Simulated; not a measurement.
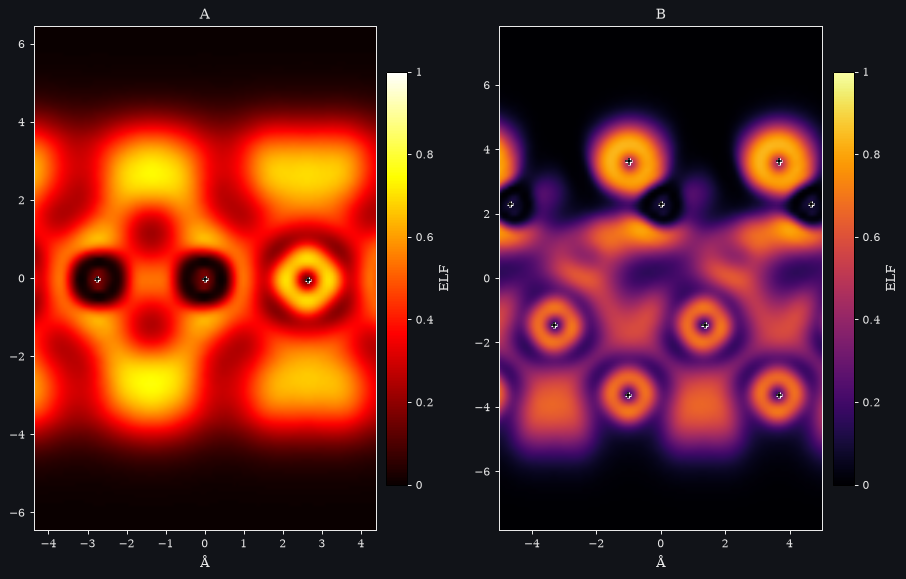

The ELF of 2 systems, each on a plane through atoms (crosses mark nuclei in the plane).

Method: DFT PBE, scalar-relativistic, plane waves, PAW.

System 1: Al$_{2}$Ru (slab), the (110) plane of the calculation cell, a cut from vacuum to vacuum. Relaxed with some atoms held in place (force components of up to 0.8 eV/Å remain on those); computed without spin polarisation.

System 2: Al$_{6}$Ru$_{3}$F$_{2}$ (slab), the (100) plane of the calculation cell, a cut from vacuum to vacuum. Relaxed with some atoms held in place (force components of up to 0.7 eV/Å remain on those); computed without spin polarisation.

```yaml
crystal:
  lattice:
    - [4.67158, 0.00000, 0.00000]
    - [-2.26877, 4.08367, 0.00000]
    - [0.00000, 0.00000, 24.16770]
  atoms:
    - { symbol: Al, position: [0.32901, 0.67099, 0.35171] }
    - { symbol: Al, position: [0.67099, 0.32901, 0.35171] }
    - { symbol: Ru, position: [0.00000, 0.00000, 0.35171] }
    - { symbol: Al, position: [0.67189, 0.85104, 0.45057] }
    - { symbol: Al, position: [0.32347, 0.18164, 0.44114] }
    - { symbol: Ru, position: [0.99079, 0.50237, 0.44090] }
    - { symbol: Al, position: [0.97460, 0.20300, 0.59672] }
    - { symbol: Al, position: [0.15363, 0.78971, 0.53069] }
    - { symbol: Ru, position: [0.45394, 0.45025, 0.53282] }
    - { symbol: F, position: [0.67476, 0.31975, 0.60469] }
    - { symbol: F, position: [0.95337, 0.97870, 0.65155] }
```

### Match each panel to its system.

Panel A is system 1, Al$_{2}$Ru: the plane holds Al and Ru. Panel B is system 2, Al$_{6}$Ru$_{3}$F$_{2}$: the plane holds Ru, Al and F. Al–F (1.66 Å): the ELF peaks at about 0.80 in the valence shell of F, 0.6 Å from its nucleus, and is about 0.75 at the midpoint.

Timing: of two timed runs behind this (PBE relaxation; inputs of 9 to 11 atoms), the shorter needed 4.8 min of wall time and the longer 37 min, on 2 threads of Intel Xeon at 2.5 GHz (Skylake/Cascade Lake). Launch command: `dft run input.yaml --threads 2 --pin off --max-ram 5120MiB --backend cpu --events-out ev --progress --plain --runs-dir out`. The hosts were shared, so the times are rough. The program was a development build.
